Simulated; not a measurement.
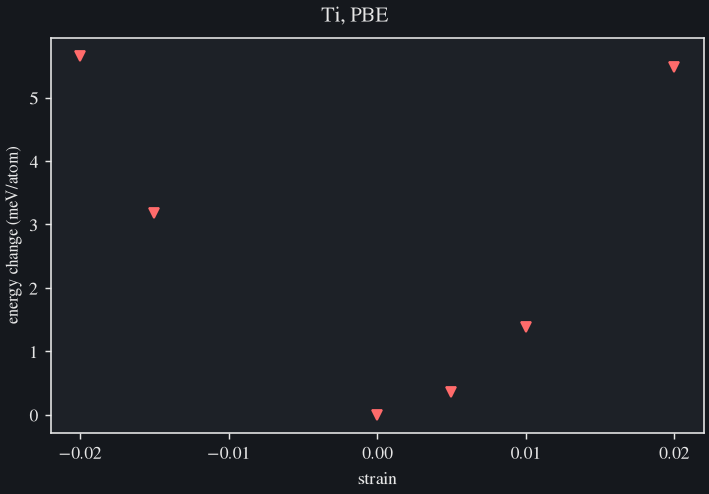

The picture above shows the energy change against strain for Ti, space group P6_3/mmc (No. 194).

The given structure:
```xyz
2
Lattice="2.9385 0.0000 0.0000 -1.4692 2.5448 0.0000 0.0000 0.0000 4.6506" Properties=species:S:1:pos:R:3 pbc="T T T"
Ti    0.0000    1.6965    1.1627
Ti    1.4692    0.8483    3.4880
```

Method: homogeneous strain of a crystal along one Voigt pattern with engineering shear, fractional coordinates fixed, by plane-wave density functional theory with PAW datasets, free energies less that of the undisturbed cell; scalar-relativistic. Level: PBE, no spin polarisation.

- wave cutoff: 420 eV
- k mesh: 24×24×14
- occupations: Gaussian
- smearing width: 0.15 eV
- k shift: (0, 0, 0) (mesh steps)
- start: relaxed
- strain pattern: (1, -1, 0, 0, 0, 0) (xx yy zz yz xz xy with engineering shear)

The points at strain −0.010, −0.005 and 0.015 are left out of the plot. What values does the calculation give there?

```tsv
strain	energy change (meV/atom)
-0.010	1.41
-0.005	0.35
0.015	3.11
```

Timing: 9 of the runs behind this (PBE single point; inputs of 2 atoms) needed 17 to 45 s of wall time each (median 33 s), on one thread of Arm Neoverse V1. The hosts were shared with other jobs. The program was a development build.
